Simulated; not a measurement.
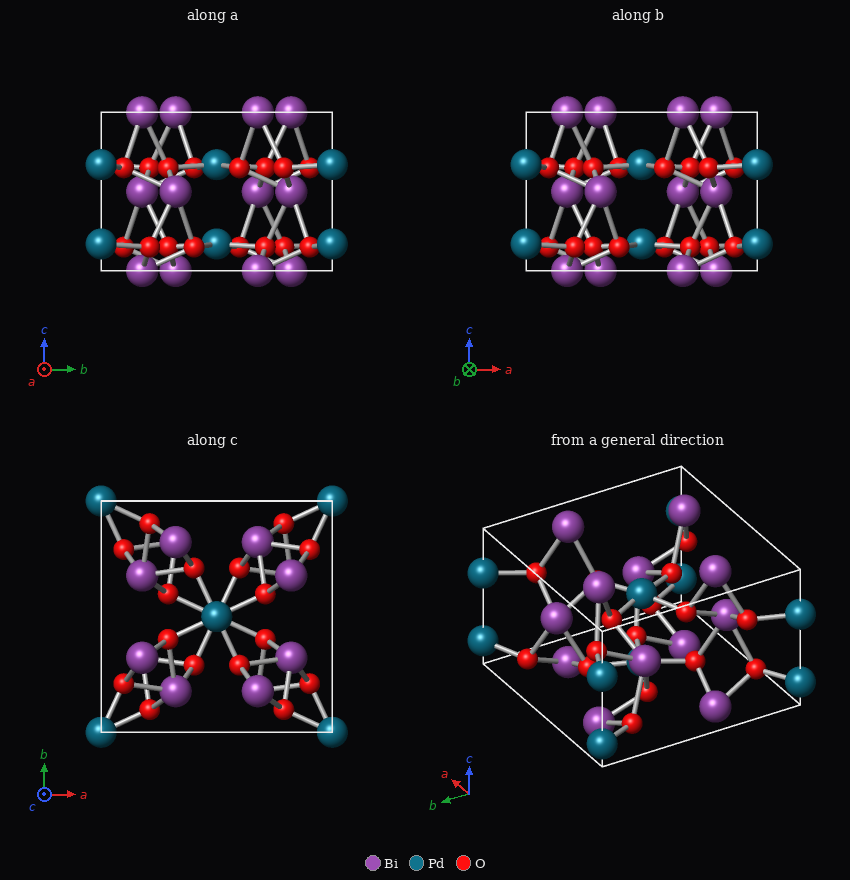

Ball-and-stick drawing of the structure, looking along the a axis, along the b axis, along the c axis and from a general direction. The edges of the conventional unit cell are marked.

**Formula?**

Bi$_{2}$PdO$_{4}$. The cell holds 8 Bi, 4 Pd, 16 O, counting shared atoms by their share.

**What are the crystal system and the lattice centring?**

Body-centred tetragonal.

The structure is a structure as deposited in the Crystallography Open Database, scaled to 100.7 % of the listed volume; no relaxation was done. It was run through an electronic-structure code as a DFT input.

At this level of theory the cell isn't at rest (force components up to 1.0 eV/Å), so its distances can differ from those at equilibrium, the more so the softer the solid.

The run behind this (14 atoms in its input) needed 7.3 min of wall time on one thread (processor not recorded). The program was a development build.
